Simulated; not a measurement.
**TaZn$_{12}$In$_{7}$O$_{24}$: single-point calculation (part 2 of 3)**

Continued. System: TaZn$_{12}$In$_{7}$O$_{24}$ (defect cell, 44 atoms in the cell). Method: DFT PBE, scalar-relativistic, plane waves, PAW, spin-polarised; cutoff 420 eV, 2×2×1 k-mesh, Gaussian smearing of 0.05 eV, collinear spins. The structure derives from a Materials Project entry.

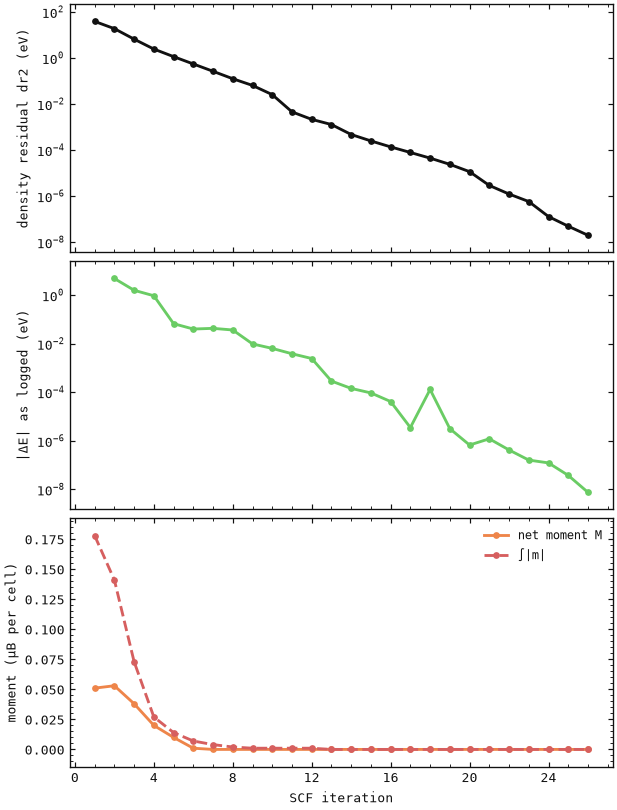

Fig. 1: Convergence of the self-consistent field: density residual dr2, size of the energy change and magnetic moment against the SCF iteration. The residual falls at every step. The net moment stays at 0.0 μB per cell, and ∫|m| falls to zero.

```
WARN: the starting moments were not kept: the SCF closed with an absolute magnetisation of 7.6e-7 μB, where they sum to 1.4 μB in size (7 sites). That is at most 0.1 of that sum. Measured as dr2_m measures the in/out step, that magnetisation stands 3.4e-14 eV from none, at or under the dr2_threshold of 1.0e-7 eV: it is no larger than a step whose dr2_m would equal this threshold. The system may hold no moment; this SCF shows only that its start led to no more than that. To try another start: raise the starting moments (crystal.atoms[].spin, magnetization.per_species, magnetization.initial_magnetization, or on a non-collinear deck that types none of these the spinor_matrix: blocks that start its atoms; where the total moment is fixed, keep their sum and leave initial_magnetization as it is; typed ones take the place of any that the run laid by itself, positive ones on a crystal's lanthanoids without a Hubbard term where scf.initial_density.shell_occupations: [] is typed) or, if the notice of its spin-set hold's release reads "site moments contracting" or "site moments show no strong build", lengthen the hold (scf.mixing.spin_hold: { on: { confirm: 4 } }). Each may lead to a state that holds a moment. A second SCF, from the converged charge density, with the starting moments and any scf.initial_density.shell_occupations laid on it anew, would have followed, and was not run: the deck does not ask for one (magnetization.retry_lost_moments is false, the default). To let it run, set magnetization.retry_lost_moments: true and run the deck again, where that key's refused combinations let it; where memory then withholds it, that run's warning says so.
SCF converged after 26 iterations
Magnetization: 0.0000 μB (196.0000 up, 196.0000 down)
Absolute magnetization: 0.0000 μB (∫|ρ↑−ρ↓|, with the PAW one-centre terms)
Spin contamination: 0.0000 ħ² per cell (⟨S²⟩ above its minimum at these occupations)
Per-site moments (μB) at R_I (Å): [(-8.263324521961106e-10, 0.8283023695838803), (-7.557193405553412e-10, 0.8394376633544539), (-8.533971278662213e-10, 0.8381646227561311), (-6.590143593301298e-10, 0.8480045544950088), (-2.472806777291183e-10, 0.8395070449283892), (-5.347982428223981e-10, 0.8358628987452484), (-5.525930123576788e-10, 0.8350265445383589), (-5.158278576389958e-10, 0.8391684045087385), (1.20656547061872e-10, 0.8266956809616708), (1.0609116384135496e-10, 0.8341993808531301), (1.0041450181531217e-10, 0.8328687348378654), (7.301363311252e-11, 0.8310649339329883), (4.969070100716374e-8, 0.8385131688229229), (4.493154350198051e-9, 0.9302699806719206), (-2.6139035868924543e-10, 0.8856040545711893), (2.590274905966864e-9, 0.9282381499395392), (-4.5385734739398284e-10, 0.8248037492429935), (-5.519343027792592e-10, 0.826010034504364), (-9.473642370208234e-10, 0.8260724786277047), (-6.647294747565698e-10, 0.8287015902534869), (-2.414124280255144e-9, 0.8381646227561311), (-2.793809786522533e-9, 0.840270855664008), (-3.5212263426248357e-9, 0.8400827281607781), (-1.4227329768090016e-9, 0.8393436962040622), (-7.438507230044078e-9, 0.8266956809616708), (-6.1866297488922245e-9, 0.8341993808531301), (-5.323829726166894e-9, 0.8328687348378654), (-6.383510148939323e-9, 0.8310649339329883), (-1.3211802987547872e-9, 0.8321911203317451), (-2.2450234108030086e-9, 0.8248037492429935), (-3.393642365849376e-9, 0.8248908828415854), (-4.006014268032162e-9, 0.8284752563181398), (1.5339237827835681e-9, 0.8574628574857021), (2.920360193227244e-9, 0.8413466253604084), (3.0088389222629807e-9, 0.8402831550037937), (2.439766152153082e-9, 0.8438052338556111), (-3.7245732665754386e-8, 0.8283023695838803), (-4.289529617459833e-8, 0.8385131688229229), (-3.6587525332382e-8, 0.8392588644172609), (2.7951835787156732e-8, 0.8509720436393142), (2.576327553899048e-8, 0.8395070449283892), (-3.767427504878387e-8, 0.8358628987452484), (-3.827855076286356e-8, 0.8350265445383589), (-3.6583375193916045e-8, 0.8391684045087385)]
Free energy (F): -102569.038130 eV
Harris-Foulkes:  -102569.038130 eV  (|F-HF|=1.34e-8)
Internal energy: -102569.037240 eV  (E = F + TS)
E sigma→0 (E₀):  -102569.037685 eV
Entropy (-TS):   -0.000890 eV (-0.020 meV/atom)
Fermi energy:    9.768914 eV
--- Per-component energies (eV) ---
  E_band       = -90.642543
  E_kinetic    = 7823.732050
  E_local      = -37373.451200  (includes V_loc(G=0)·N_el)
  E_nonlocal   = 11198.285842
  E_hartree    = 15002.999206
  E_xc         = -5111.086631
  E_vxc        = -3743.935461  (∫ρ·V_xc dr)
  E_paw        = -63297.732979  (= ΣΔE_a)
  E_vpaw       = -8001.323955  (= ΣTr[D̂ρ^β])
  E_aug_tail   = 0.053793  (compensation charges beyond the density's cutoff)
  E_ewald      = -30811.837323
  E_smearing   = -0.000890  (= −TS)
  E_closure    = -0.000000  (closes the sum)
  Σ components = -102569.038130   (vs F -102569.038130, Δ=0.00e0)
--- Forces (eV/Å), atoms counted from 1 ---
  atom   1  Zn     0.00273049     0.00799934    -0.01663003
  atom   2  Zn     0.00322311    -0.00418595     0.00065863
  atom   3  Zn    -0.00318395    -0.00508086     0.01093222
  atom   4  Zn     0.00006178     0.00011567     0.01593155
  atom   5  Zn    -0.00105098    -0.00233830    -0.01336824
  atom   6  Zn    -0.00758435    -0.00213635     0.00179190
  atom   7  Zn     0.01280411    -0.00744055     0.00212197
  atom   8  Zn    -0.00144547     0.00886326    -0.00292252
  atom   9  Zn     0.00092280    -0.00171793    -0.02247660
  atom  10  Zn     0.00765558     0.00285357     0.00951952
  atom  11  Zn    -0.00862485     0.00310695     0.00836100
  atom  12  Zn     0.00070293    -0.00649662     0.00007738
  atom  13  Ta     0.01467687    -0.03476066    -0.03961414
  atom  14  In     0.04646525     0.03046050     0.02892156
  atom  15  In    -0.03144549     0.04373424     0.02163405
  atom  16  In    -0.00500513     0.01700548     0.00023344
  atom  17  In     0.00036426    -0.04257895     0.01512732
  atom  18  In    -0.00321423     0.03247676    -0.00394020
  atom  19  In     0.00441163     0.03310501    -0.00273181
  atom  20  In    -0.00186842    -0.02751816    -0.01304104
  atom  21  O      0.00003011     0.00019883    -0.01326806
  atom  22  O     -0.00433421     0.00046034    -0.01452056
  atom  23  O      0.00062604     0.00203467    -0.00997312
  atom  24  O      0.00082252    -0.00168857    -0.01977968
  atom  25  O     -0.00146392     0.00650762    -0.01338687
  atom  26  O      0.00461538    -0.00083679    -0.01388618
  atom  27  O     -0.00421152    -0.00440778    -0.00844324
  atom  28  O      0.00070395    -0.00225960    -0.02046162
  atom  29  O     -0.00149198    -0.00644274    -0.00254906
  atom  30  O      0.00285731     0.01167210    -0.01321579
  atom  31  O     -0.00489055     0.01423611    -0.01606958
  atom  32  O      0.00359607    -0.00299352    -0.01686963
  atom  33  O     -0.00182333     0.01574836    -0.01191481
  atom  34  O      0.00762255    -0.01333666     0.00459527
  atom  35  O     -0.00882325    -0.01138064     0.00321831
  atom  36  O      0.00069059     0.00557252     0.01106903
  atom  37  O     -0.01512464    -0.02747920     0.02930770
  atom  38  O      0.01648483    -0.00747830    -0.00684411
  atom  39  O      0.03413060     0.03378814     0.02906494
  atom  40  O     -0.00182479    -0.04236206     0.02425633
  atom  41  O     -0.00024846    -0.03676244     0.02777679
  atom  42  O     -0.02371488    -0.01797076    -0.00247911
  atom  43  O     -0.04019773     0.02548116     0.03104171
  atom  44  O      0.00537116     0.01423361     0.02278494
  max |Σ_I F_I| component: 3.96e-5 eV/Å
--- Band table (eV; the first three rows and the last of 8) ---
  k-point 0 ↑: bands = ["-60.3394", "-26.9094", "-26.8756", "-26.7891", "-11.6379", "-11.3480", "-11.2983", "-11.2634", "-10.4956", "-10.1156", "-9.8910", "-9.8529", "-9.7462", "-9.6805", "-9.5596", "-9.4724", "-9.4249", "-9.4226", "-9.3674", "-9.3271", "-9.3167", "-9.2269", "-9.2200", "-9.2061", "-9.1808", "-9.1330", "-9.1033", "-9.0292", "-6.2623", "-6.2579", "-5.7994", "-5.7794", "-5.7745", "-5.7519", "-5.7450", "-5.7370", "-5.7160", "-5.7141", "-5.6931", "-5.6884",
      "-5.6816", "-5.5932", "-5.5491", "-5.5166", "-5.4893", "-5.4790", "-5.4689", "-5.4664", "-5.4564", "-5.4456", "-5.4301", "-5.4248", "-5.3863", "-5.3821", "-5.3662", "-5.2995", "-5.2240", "-5.2134", "-5.0100", "-4.9462", "-4.9246", "-4.8515", "-4.7470", "0.8164", "0.8243", "0.8409", "1.5339", "1.6812", "1.7783", "2.0115", "2.0474", "2.0509", "2.1160", "2.1281", "2.1306", "2.1565", "2.2585", "2.2594", "2.2756", "2.2775",
      "2.3003", "2.3442", "2.3522", "2.3893", "2.4028", "2.4203", "2.4259", "2.4282", "2.4467", "2.4672", "2.4833", "2.5187", "2.5682", "2.5890", "2.5924", "2.6020", "2.6279", "2.6294", "2.6376", "2.6475", "2.6816", "2.6914", "2.6940", "2.7343", "2.7550", "2.8894", "2.9589", "2.9680", "2.9718", "2.9989", "3.0244", "3.0259", "3.0370", "3.0390", "3.0484", "3.0517", "3.0893", "3.0988", "3.1132", "3.1352",
      "3.1413", "3.1551", "3.1757", "3.1794", "3.1901", "3.2326", "3.2413", "3.2446", "3.2695", "3.2904", "3.3154", "3.3486", "3.3893", "3.4639", "3.4949", "3.5276", "3.5861", "3.6112", "3.6459", "3.6555", "3.6787", "3.7254", "3.9552", "3.9769", "3.9990", "4.1361", "4.2494", "4.2573", "4.3790", "4.6802", "4.7416", "4.7624", "4.8361", "4.9780", "4.9811", "5.1280", "5.1793", "5.1974", "5.2597", "5.3199",
      "5.3495", "5.4596", "5.5167", "5.5895", "5.6089", "5.6458", "5.6972", "5.7203", "5.7403", "5.7685", "5.8138", "5.8253", "5.9578", "5.9748", "6.0467", "6.1170", "6.1530", "6.2144", "6.3049", "6.3282", "6.3393", "6.3745", "6.4130", "6.5399", "6.5694", "6.6323", "6.6407", "6.7267", "6.8096", "6.8109", "6.8661", "7.0887", "7.0918", "7.1842", "7.1857", "7.7857", "9.1461", "9.9269", "10.0777", "10.2991",
      "10.8101", "11.6355", "11.9506", "12.2128", "12.2787", "12.3165", "12.3583", "12.4455", "12.4857", "12.6751", "12.7082", "12.7728", "12.9253", "12.9798", "13.1945", "13.3507", "13.5173", "13.5498", "13.7720", "14.0360", "14.1465", "14.4807", "14.5461", "14.6277", "14.6483", "14.8101", "14.8171", "14.9997", "15.0209", "15.0847", "15.1769", "15.2279", "15.8911", "15.9774", "16.0915", "16.1087", "16.1870", "16.3958", "16.4216", "16.7370",
      "16.8412"]
```

Timing: the run behind this (44 atoms in its input) took 3.6 min on 4 threads of Arm Neoverse V1, with a peak memory of 3.1 GiB. The command was `dft run input.yaml --threads 4 --pin off --max-ram 10240MiB --backend cpu --events-out ev --progress --plain --runs-dir out`. The host was shared, so the time is rough. The program was a development build.
